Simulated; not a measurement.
System: SiGe.

The calculation's input:

```
crystal:
  lattice:
    - [-3.9005968916, 0.0, 0.0]
    - [0.0, 6.756031996, 0.0]
    - [1.9502984458, -3.378015998, -6.4433927881]
  atoms:
    - { symbol: Si, position: [-0.0013362664, 0.7293934957, 0.125453658] }
    - { symbol: Si, position: [0.4986637336, 0.2293934957, 0.125453658] }
    - { symbol: Si, position: [0.8767899244, 0.1460601623, 0.625453658] }
    - { symbol: Si, position: [0.3767899244, 0.6460601623, 0.625453658] }
    - { symbol: Ge, position: [0.3170710635, 0.9164403377, 0.499547342] }
    - { symbol: Ge, position: [0.8170710635, 0.4164403377, 0.499547342] }
    - { symbol: Ge, position: [0.9324762785, 0.3331070043, 0.999547342] }
    - { symbol: Ge, position: [0.4324762785, 0.8331070043, 0.999547342] }
basis:
  ecutwfc: 420
kpoints:
  mp_grid: { grid: [10, 10, 10] }
hamiltonian:
  xc: pbesol
scf:
  occupations: { method: gaussian, width: 0.03 }
output:
  forces: true
  stress: true
  eigenvalues: true
  write_density: true
  write_potential: true
  elf: true
  volumetric_format: npy
```

Command:

```sh
dft run input.yaml --threads 2 --pin off --max-ram 5120MiB --backend cpu --events-out ev --progress --plain --runs-dir out
```

Space group P2₁; a cell that goes back to a database of computed crystals (as listed there, or changed since), not necessarily the ambient phase; not relaxed (largest force 0.5 eV/Å).

All numbers below come from an electronic-structure code, DFT PBEsol, scalar-relativistic, plane waves, PAW.

> Predict the valence pseudo-density and electron localisation function between the atoms.

Si–Ge (2.40 Å): ρ is about 0.53 e/Å³ halfway; the ELF peaks at about 0.95 between the atoms, as expected for a covalent bond.

> Does the calculation make it a metal, or give it a gap?

It is gapped, with a Kohn–Sham gap of 0.36 eV at the computed k-points (the band edges may lie off the mesh, which would make the gap smaller).

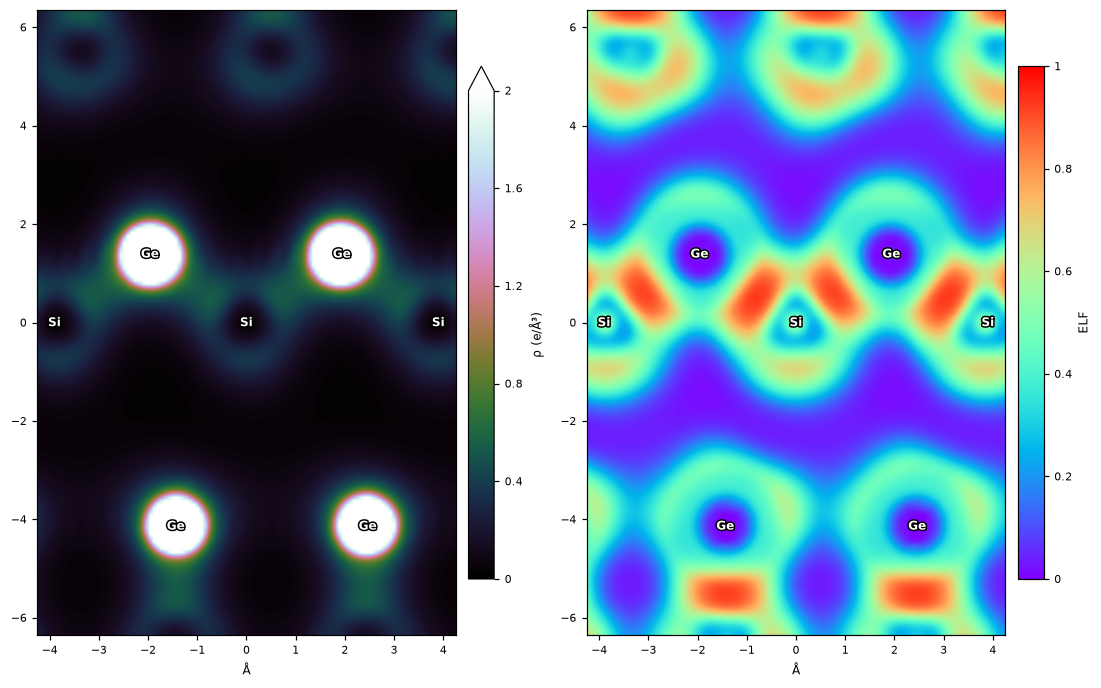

Computed valence pseudo-density and electron localisation function on the (011) plane of the calculation cell, in this order. Atoms just off the plane (Si, 0.3 Å away) can leave unmarked features too.

The density is the valence pseudo-density of a PAW calculation; it isn't the true density close to the nuclei.

The PBEsol single point behind this (8 atoms in its input) took 1.8 min (wall time) on 2 threads of Intel Xeon at 2.7 GHz, with a peak memory of 1.5 GiB. The host was shared, and the program was a development build.
